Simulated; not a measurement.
Zn

Input

```
crystal:
  lattice:
    - [0.0, 1.9515891866, 1.9515891866]
    - [1.9515891866, 0.0, 1.9515891866]
    - [1.9515891866, 1.9515891866, 0.0]
  atoms:
    - { symbol: Zn, position: [0.0, 0.0, 0.0] }
hamiltonian:
  xc: r2scan
  pseudopotentials: { kind: paw }
kpoints:
  mp_grid: { grid: [12, 12, 12] }
scf:
  occupations: { method: fermi_dirac, width: 0.05 }
output:
  forces: true
  stress: true
  eigenvalues: true
  write_density: true
  write_potential: true
  elf: true
  volumetric_format: npy
```

Launched as:

```sh
dft run input.yaml --threads 2 --pin off --max-ram 5632MiB --backend cpu --events-out ev --progress --plain --runs-dir out
```

Below, planes, directions and counts refer to the conventional cell (a = 3.90 Å, b = 3.90 Å, c = 3.90 Å, α = 90.00°, β = 90.00°, γ = 90.00°).

Space group Fm-3m; a structure from a database of computed crystals, not necessarily the ambient phase; computed pressure about −3 GPa in this cell.

All numbers below come from an electronic-structure code, Kohn-Sham DFT of a periodic cell, r2SCAN, built-in PAW.

> What will maps of the valence pseudo-density and electron localisation function show?

Zn–Zn (2.76 Å): ρ is about 0.23 e/Å³ halfway; the ELF is about 0.30 at the midpoint.

> Metal or insulator at this level of theory?

It has no gap at the Fermi level in this calculation.

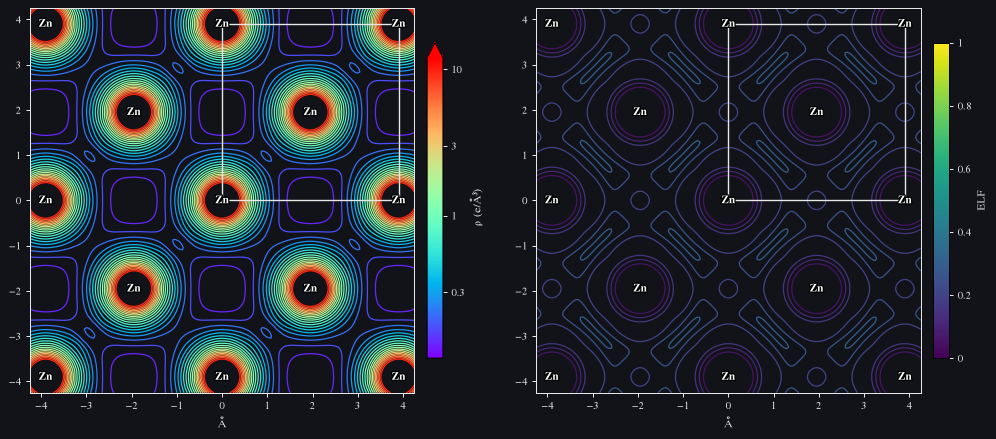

Computed valence pseudo-density and electron localisation function on the (010) plane of the conventional cell, in this order. 

The density is the valence pseudo-density of a PAW calculation; it isn't the true density close to the nuclei.

Time and hardware: a run of the r2SCAN single point behind this took 2.7 s of wall time on 2 threads of Arm Neoverse N1, with a peak memory of 0.33 GiB. The host was shared, so the time is rough. The program was a development build.
